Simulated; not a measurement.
## Electronic structure of In23SnP24 (cell with a defect) in real space

Input file:

```
crystal:
  lattice:
    - [8.4125512986, -1.0e-10, -6.9050500677]
    - [-4.2062756493, -7.2854831352, -6.9050500677]
    - [-4.2062756492, 7.2854831353, -6.9050500677]
  atoms:
    - { symbol: Sn, position: [0.1666105203, 0.333277187, 0.9999438536], spin: 0.2 }
    - { symbol: In, position: [0.333277187, 0.4999438536, 0.6666105203] }
    - { symbol: In, position: [0.9999438536, 0.1666105203, 0.333277187] }
    - { symbol: In, position: [0.833277187, 0.4999438536, 0.1666105203] }
    - { symbol: In, position: [0.4999438536, 0.1666105203, 0.833277187] }
    - { symbol: In, position: [0.6666105203, 0.333277187, 0.4999438536] }
    - { symbol: In, position: [0.333277187, 0.9999438536, 0.1666105203] }
    - { symbol: In, position: [0.9999438536, 0.6666105203, 0.833277187] }
    - { symbol: In, position: [0.1666105203, 0.833277187, 0.4999438536] }
    - { symbol: In, position: [0.6666105203, 0.833277187, 0.9999438536] }
    - { symbol: In, position: [0.833277187, 0.9999438536, 0.6666105203] }
    - { symbol: In, position: [0.4999438536, 0.6666105203, 0.333277187] }
    - { symbol: In, position: [0.1666105203, 0.4999438536, 0.333277187] }
    - { symbol: In, position: [0.333277187, 0.6666105203, 0.9999438536] }
    - { symbol: In, position: [0.9999438536, 0.333277187, 0.6666105203] }
    - { symbol: In, position: [0.833277187, 0.6666105203, 0.4999438536] }
    - { symbol: In, position: [0.4999438536, 0.333277187, 0.1666105203] }
    - { symbol: In, position: [0.6666105203, 0.4999438536, 0.833277187] }
    - { symbol: In, position: [0.333277187, 0.1666105203, 0.4999438536] }
    - { symbol: In, position: [0.9999438536, 0.833277187, 0.1666105203] }
    - { symbol: In, position: [0.1666105203, 0.9999438536, 0.833277187] }
    - { symbol: In, position: [0.6666105203, 0.9999438536, 0.333277187] }
    - { symbol: In, position: [0.833277187, 0.1666105203, 0.9999438536] }
    - { symbol: In, position: [0.4999438536, 0.833277187, 0.6666105203] }
    - { symbol: P, position: [0.0417224797, 0.2083891464, 0.875055813], spin: 0.2 }
    - { symbol: P, position: [0.2083891464, 0.375055813, 0.5417224797] }
    - { symbol: P, position: [0.875055813, 0.0417224797, 0.2083891464] }
    - { symbol: P, position: [0.7083891464, 0.375055813, 0.0417224797] }
    - { symbol: P, position: [0.375055813, 0.0417224797, 0.7083891464] }
    - { symbol: P, position: [0.5417224797, 0.2083891464, 0.375055813] }
    - { symbol: P, position: [0.2083891464, 0.875055813, 0.0417224797] }
    - { symbol: P, position: [0.875055813, 0.5417224797, 0.7083891464] }
    - { symbol: P, position: [0.0417224797, 0.7083891464, 0.375055813] }
    - { symbol: P, position: [0.5417224797, 0.7083891464, 0.875055813] }
    - { symbol: P, position: [0.7083891464, 0.875055813, 0.5417224797] }
    - { symbol: P, position: [0.375055813, 0.5417224797, 0.2083891464] }
    - { symbol: P, position: [0.0417224797, 0.375055813, 0.2083891464], spin: 0.2 }
    - { symbol: P, position: [0.2083891464, 0.5417224797, 0.875055813], spin: 0.2 }
    - { symbol: P, position: [0.875055813, 0.2083891464, 0.5417224797] }
    - { symbol: P, position: [0.7083891464, 0.5417224797, 0.375055813] }
    - { symbol: P, position: [0.375055813, 0.2083891464, 0.0417224797], spin: 0.2 }
    - { symbol: P, position: [0.5417224797, 0.375055813, 0.7083891464] }
    - { symbol: P, position: [0.2083891464, 0.0417224797, 0.375055813] }
    - { symbol: P, position: [0.875055813, 0.7083891464, 0.0417224797] }
    - { symbol: P, position: [0.0417224797, 0.875055813, 0.7083891464] }
    - { symbol: P, position: [0.5417224797, 0.875055813, 0.2083891464] }
    - { symbol: P, position: [0.7083891464, 0.0417224797, 0.875055813] }
    - { symbol: P, position: [0.375055813, 0.7083891464, 0.5417224797] }
  host:
    lattice:
      - [4.2062756493, 0.0, 0.0]
      - [-2.1031378246, 3.6427415676, 0.0]
      - [0.0, 0.0, 6.9050500677]
    atoms:
      - { symbol: In, position: [0.6666666667, 0.3333333333, 0.5001684391] }
      - { symbol: In, position: [0.3333333333, 0.6666666667, 0.0001684391] }
      - { symbol: P, position: [0.6666666667, 0.3333333333, 0.8748325609] }
      - { symbol: P, position: [0.3333333333, 0.6666666667, 0.3748325609] }
basis:
  ecutwfc: 420
  xc_grid: 2
kpoints:
  mp_grid: { grid: [2, 2, 2], shift: [0.5, 0.5, 0.5] }
hamiltonian:
  xc: pbe
scf:
  occupations: { method: gaussian, width: 0.01 }
output:
  forces: true
  stress: false
  eigenvalues: true
  populations: true
  charged_corrections:
    defect_position: [0.16661052, 0.33327719, 0.99994385]
    epsilon: [[13.8952, 0.0, 0.0], [0.0, 13.8952, 0.0], [0.0, 0.0, 14.9082]]
  write_density: true
  write_potential: true
  elf: true
  volumetric_format: npy
magnetization:
  spin_polarized: true
relax:
  adjacent_minimum: "off"
  f_tol: 0.025
  max_steps: 45
```

Command:

```sh
dft run input.yaml --threads 4 --pin off --max-ram 10240MiB --backend cpu --events-out ev --progress --plain --runs-dir out
```

The fields are those of the run's last geometry, not of the input's.

Spin-polarised.

Method: DFT PBE, scalar-relativistic, plane waves, PAW.

In a PAW calculation such maps are meaningful between the atoms, not at the nuclei.

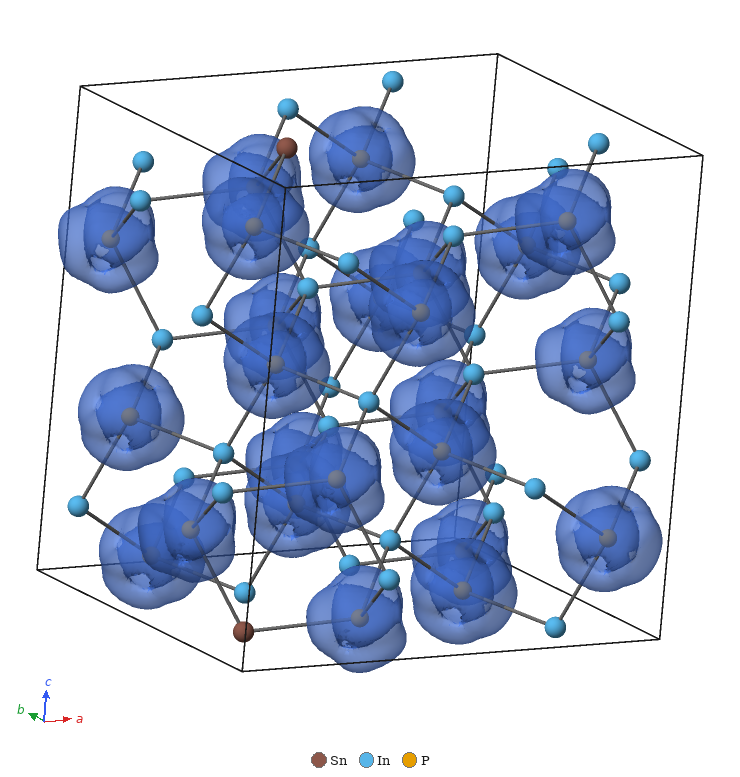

Figure 1. Isosurface of the ELF at 0.75 (blue), seen at an oblique angle. Core shells and regions of very low density are left out. Sticks mark near contacts.

Where are the electrons localised?

At this value the surface marks out 24 regions wrapped around P (the valence shell of each), counted in one cell of 48 atoms. Any copies at cell faces, edges or corners count once. Along the contacts the grid gives the following. In–P (2.57 Å): the ELF peaks at about 0.90 in the valence shell of P, 0.9 Å from its nucleus, and is about 0.55 at the midpoint. Sn–P (2.62 Å): the ELF peaks at about 0.90 in the valence shell of P, 0.9 Å from its nucleus, and is about 0.65 at the midpoint.

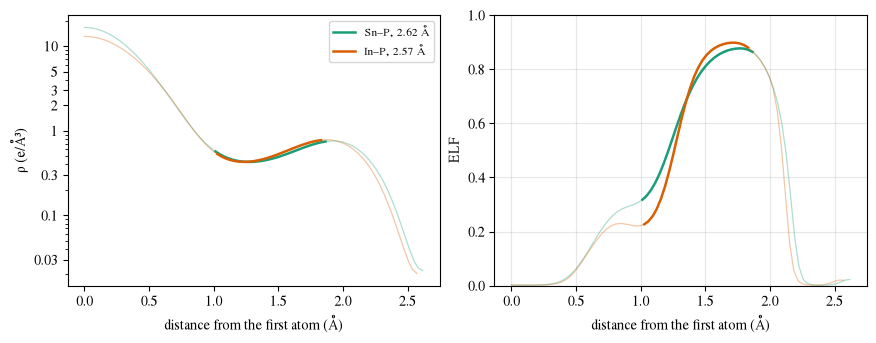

Figure 2. Valence charge density (pseudo) and ELF along straight lines between neighbouring atoms. Thin, pale parts lie inside the atomic spheres.

Compare the contacts.

Sn–P (2.62 Å): ρ at the midpoint is about 0.43 e/Å³; the ELF peaks at about 0.90 in the valence shell of P, 0.9 Å from its nucleus, and is about 0.65 at the midpoint.
In–P (2.57 Å): ρ at the midpoint is about 0.43 e/Å³; the ELF peaks at about 0.90 in the valence shell of P, 0.9 Å from its nucleus, and is about 0.55 at the midpoint.

Metal or insulator at this level of theory?

It has no gap at the Fermi level in this calculation.

Timing: a run of the PBE relaxation behind this (48 atoms in its input) took 6.6 min of wall time on 4 threads of Arm Neoverse V1, with a peak memory of 4.5 GiB. The machine was shared with other jobs. The program was a development build.
